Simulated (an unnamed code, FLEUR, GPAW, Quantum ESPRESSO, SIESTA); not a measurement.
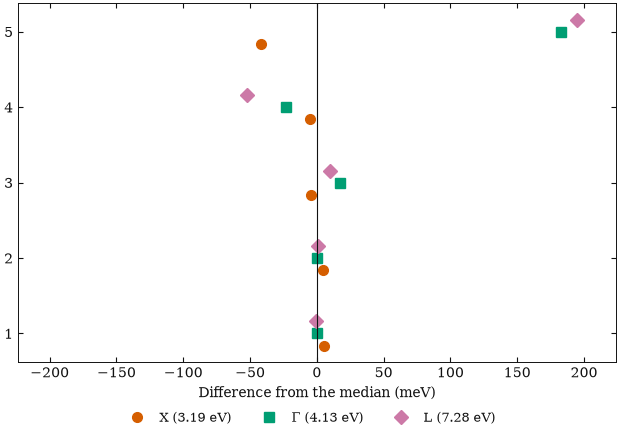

Lowest conduction level at each named k point, counted from the valence-band top at Γ, for zincblende AlN, space group F-43m (No. 216), 2 atoms in the primitive cell; cubic a = 4.368 Å. Five programs ran PBEsol (no spin polarisation, no spin-orbit coupling) on the same cell and 10×10×10 k mesh. The plot shows each result less the median of the plane-wave and all-electron runs, which the legend gives.

Q: The programs are unnamed-code LAPW, FLEUR, GPAW, Quantum ESPRESSO and SIESTA. Which number lies farthest out, and which program is it likely to be?

A: Number 5, off by +194 meV at L; it is SIESTA (local basis). The numbers: 1 unnamed-code LAPW; 2 FLEUR; 3 GPAW; 4 Quantum ESPRESSO; 5 SIESTA.

The plane-wave and all-electron programs (unnamed-code LAPW, Quantum ESPRESSO, FLEUR and GPAW) agree within 63 meV at these points. SIESTA departs by up to +194 meV (at L).

```csv
program,kind,valence electrons,X (eV),Γ (eV),L (eV)
unnamed-code LAPW,all-electron,–,3.191,4.126,7.276
FLEUR,all-electron,–,3.190,4.126,7.277
GPAW,plane waves,8,3.181,4.143,7.286
Quantum ESPRESSO,plane waves,8,3.180,4.103,7.224
SIESTA,local basis,8,3.144,4.309,7.471
```

Settings. all-electron LAPW, Fermi-Dirac smearing of 0.05 eV (unnamed code). all-electron, Fermi-Dirac smearing of 0.05 eV (FLEUR). PAW data sets generated in the run's folder for this functional, 800 eV cutoff, Fermi-Dirac smearing of 0.05 eV (GPAW 26.7.0). GBRV 1.5 PBEsol, 612 eV cutoff, Fermi-Dirac smearing of 0.05 eV (Quantum ESPRESSO). PseudoDojo 0.4 standard (PBEsol files), DZP (energy shift 0.003 Ry) basis, Fermi-Dirac smearing of 0.05 eV (SIESTA 5.4.2).

LDA, GGA and most meta-GGA functionals understate gaps. The usual form of AlN is wurtzite. SIESTA: the basis of atomic orbitals isn't converged, which shifts gaps and empty levels.

Wall times with 2 atoms in the input: PBEsol single point in the unnamed code, 8.7 s on one thread. Each time covers all that its run computed. The hosts were shared, so the times are rough. The unnamed code was a development build. Quantum ESPRESSO was version 7.5.
